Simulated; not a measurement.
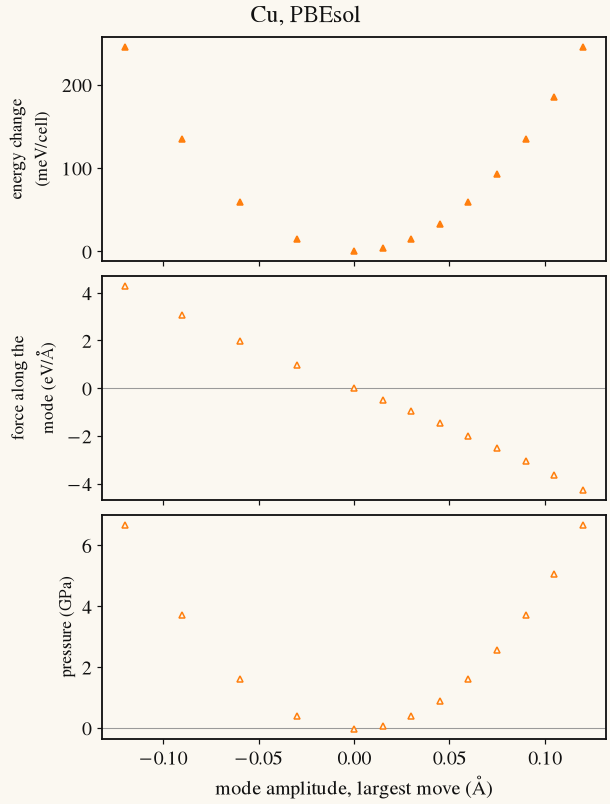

The picture above shows the energy change, force along the mode and pressure against mode amplitude for Cu, space group P6_3/mmc (No. 194).

Starting cell:
```xyz
2
Lattice="2.5206 0.0000 0.0000 -1.2603 2.1829 0.0000 0.0000 0.0000 4.1165" Properties=species:S:1:pos:R:3 pbc="T T T"
Cu    0.0000    1.4553    1.0291
Cu    1.2603    0.7276    3.0874
```

Displacement pattern for amplitude 1 (x, y, z for each atom, in the order of the cell):
| atom | x | y | z |
| --- | --- | --- | --- |
| Cu1 | 0.00 | 0.00 | 1.00 |
| Cu2 | 0.00 | 0.00 | −1.00 |

Calculation: a normal mode of the cell frozen into a crystal at growing amplitude, by plane-wave density functional theory with PAW datasets, free energies less that of the undisturbed cell, pressure positive in compression; scalar-relativistic. Level: PBEsol, no spin polarisation.

- wave cutoff: 420 eV
- k mesh: 30×30×14
- occupations: Gaussian
- smearing width: 0.15 eV
- k shift: (0, 0, 0) (mesh steps)
- start: relaxed

The points at mode amplitude −0.09, −0.03, 0.06 and 0.12 follow from computed ones by symmetry.

### Does the undistorted structure sit at the bottom of the curve?

Yes: the energy rises on both sides of the starting structure, which is therefore a minimum along this path.

### Read off the course of the force along the mode.

It falls from 4.27 eV/Å at mode amplitude −0.120 Å to −4.27 eV/Å at 0.120 Å, and changes sign near 0.000 Å.

Time and hardware: 9 of the runs behind this (PBEsol single point; inputs of 2 atoms) needed 17 to 40 s of wall time each (median 29 s), on 1 to 2 threads of Arm Neoverse V1 or Intel Xeon at 2.5 GHz (Skylake/Cascade Lake). Launch command of the longest: `dft run input.yaml --threads 2 --pin off --max-ram 5120MiB --backend cpu --events-out ev --progress --plain --runs-dir out`. The hosts were shared, and the program was a development build.
